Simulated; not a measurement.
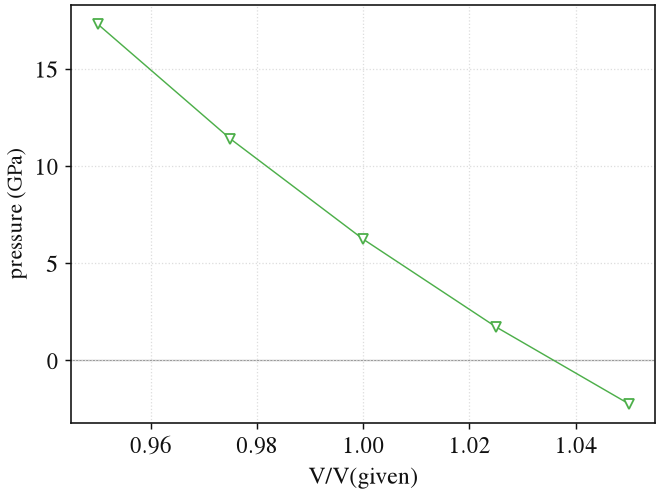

Plotted: pressure against V/V(given).

How it was computed, with an electronic-structure code: periodic Kohn-Sham DFT of a crystal at fixed atoms, scaled to the stated factor times the given cell; pressure positive in compression. Level: PBE.

Question: For which of these solids was it computed?
A. MgSe, Fm-3m (No. 225), 20.9 Å³/atom
B. Ru, Fm-3m (No. 225), 14.0 Å³/atom
C. ZnO, Fm-3m (No. 225), 9.8 Å³/atom

Answer: C, ZnO: pressure from −2.2 GPa to 17.3 GPa. The others give: Ru, pressure from −16.7 GPa to 12.1 GPa; MgSe, pressure from −3.131 GPa to 4.223 GPa.

Timing: 15 timed runs behind this needed 0.92 to 10 s of wall time each (median 2.3 s), on one thread (processor not recorded). The program was a development build.
